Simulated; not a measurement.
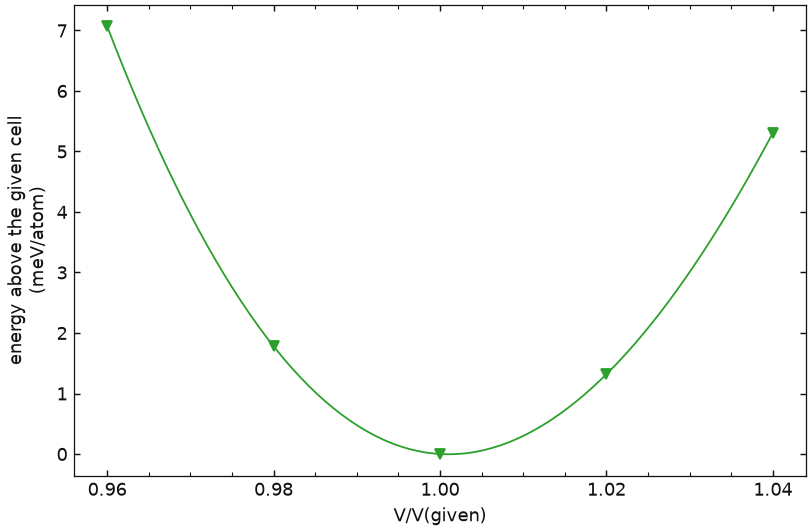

The plot gives the computed energy above the given cell against V/V(given).

How it was computed, with an electronic-structure code: plane-wave density functional theory, PAW datasets, Gaussian smearing 0.05 eV: equation of state, the given zero-pressure cell scaled in volume with shape and atoms relaxed (as far as symmetry leaves them free). Level: revPBE, no spin polarisation. The state reached is without moments.

Question: For which of these solids was it computed?
A. Sb₂Au, Fm-3m (No. 225), 27.7 Å³/atom
B. KF, Fm-3m (No. 225), 21.4 Å³/atom
C. CdTe, Fm-3m (No. 225), 29.7 Å³/atom

Answer: C, CdTe: energy above the given cell from 0.00 meV/atom to 7.07 meV/atom. The others give: Sb₂Au, energy above the given cell from 0.00 meV/atom to 10.25 meV/atom; KF, energy above the given cell from 0.00 meV/atom to 2.65 meV/atom.

For CdTe, limits of the calculation: no spin-orbit coupling, which matters for these elements.

For Sb₂Au, limits of the calculation: no spin-orbit coupling, which matters for these elements.

Timing: 15 of the runs behind this (revPBE single point; inputs of 2 to 3 atoms) took 0.45 to 1.2 s of wall time each (median 0.57 s), on 4 threads of Arm Neoverse V1. The hosts were shared, and the program was a development build.
